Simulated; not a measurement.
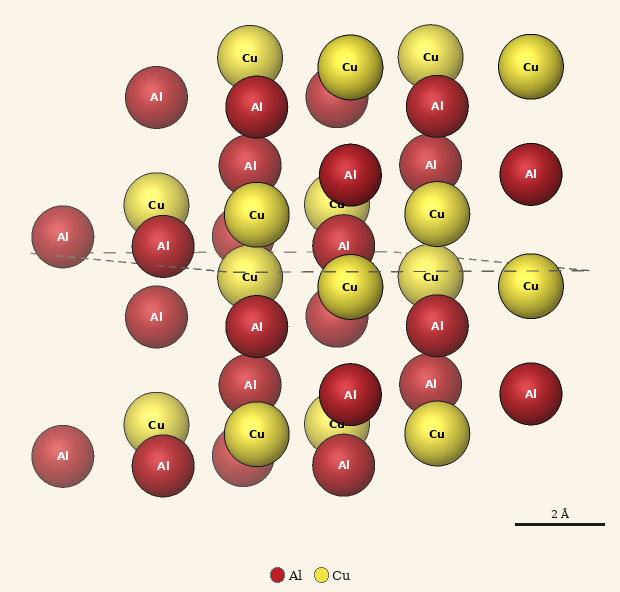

Energy scan for crystalline Al$_{3}$Cu$_{2}$ (P-3m1), in which the crystal is pulled apart rigidly along the normal of the (0 0 1) plane of the conventional cell, at a cut between a plane of Cu below and one of Al above, 0.79 Å apart. One cut stands in each cell, which starts 10.0 Å high; nothing is relaxed, and the dashed outline marks the cut. The picture shows the perfect crystal around the cut (dashed). Style: spheres-only. Shown: the layers on both sides of the cut, from the side, nearly along the cut plane.

Level of theory: DFT PBEsol, scalar-relativistic, plane waves, PAW. Settings: plane-wave cutoff 420 eV; k-point mesh 13 × 13 × 5; occupations gaussian; smearing width 0.15 eV; no spin polarisation. Energies (free energies at the smearing named) are counted from the relaxed crystal.

Input file:
```yaml
crystal:
  lattice:
    - [-2.0492928026, -3.5494792536, 0.0]
    - [2.0492928026, -3.5494792536, 0.0]
    - [0.0, 0.0, 9.9642016679]
  atoms:
    - { symbol: Al, position: [1.0, 1.0, 0.0] }
    - { symbol: Al, position: [1.0, 1.0, 0.5] }
    - { symbol: Al, position: [0.6666666667, 0.6666666667, 0.175752993] }
    - { symbol: Al, position: [0.6666666667, 0.6666666667, 0.675752993] }
    - { symbol: Al, position: [0.3333333333, 0.3333333333, 0.324247007] }
    - { symbol: Al, position: [0.3333333333, 0.3333333333, 0.824247007] }
    - { symbol: Cu, position: [0.6666666667, 0.6666666667, 0.4211449954] }
    - { symbol: Cu, position: [0.6666666667, 0.6666666667, 0.9211449954] }
    - { symbol: Cu, position: [0.3333333333, 0.3333333333, 0.0788550046] }
    - { symbol: Cu, position: [0.3333333333, 0.3333333333, 0.5788550046] }
basis:
  ecutwfc: 420
kpoints:
  mp_grid: { grid: [13, 13, 5] }
hamiltonian:
  xc: pbesol
scf:
  occupations: { method: gaussian, width: 0.15 }
output:
  forces: true
  stress: true
  eigenvalues: true
  write_density: true
  write_potential: true
  elf: true
  volumetric_format: npy
```

Command:
```bash
dft run input.yaml --threads 2 --pin off --max-ram 5120MiB --backend cpu --events-out ev --progress --plain --runs-dir out
```

What energies does the calculation give (the opening: −0.30, −0.15, 0.00, 0.25, 0.50, 0.75, 1.00, 1.50, 2.00, 3.00, 4.50, 6.00 Å)?

| opening (Å) | ΔE per area (J/m²) |
| --- | --- |
| −0.30 | 0.548 |
| −0.15 | 0.117 |
| 0.00 | 0.000 |
| 0.25 | 0.207 |
| 0.50 | 0.652 |
| 0.75 | 1.154 |
| 1.00 | 1.628 |
| 1.50 | 2.370 |
| 2.00 | 2.841 |
| 3.00 | 3.270 |
| 4.50 | 3.403 |
| 6.00 | 3.414 |

At the widest opening, 6.00 Å, the energy has risen by 3.414 J/m², where the curve has levelled off: this is the ideal work of separation, the sum of the two unrelaxed surface energies of a slab 10.0 Å thick. The steepest rise lies between 0.50 Å and 0.75 Å, with a mean traction of about 20 GPa. Pressing the cut together by 0.30 Å costs 0.548 J/m².

As a plot:

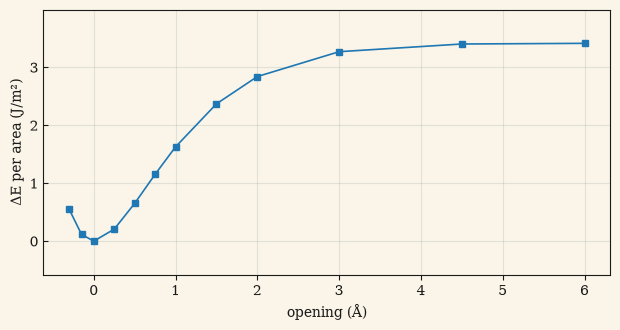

Run times: 12 of the runs behind this (PBEsol single point; inputs of 10 atoms) took 14 to 32 s of wall time each (median 23 s), on 2 threads of Intel Xeon 6975P-C (Granite Rapids). The hosts were shared, so the times are rough. The program was a development build.
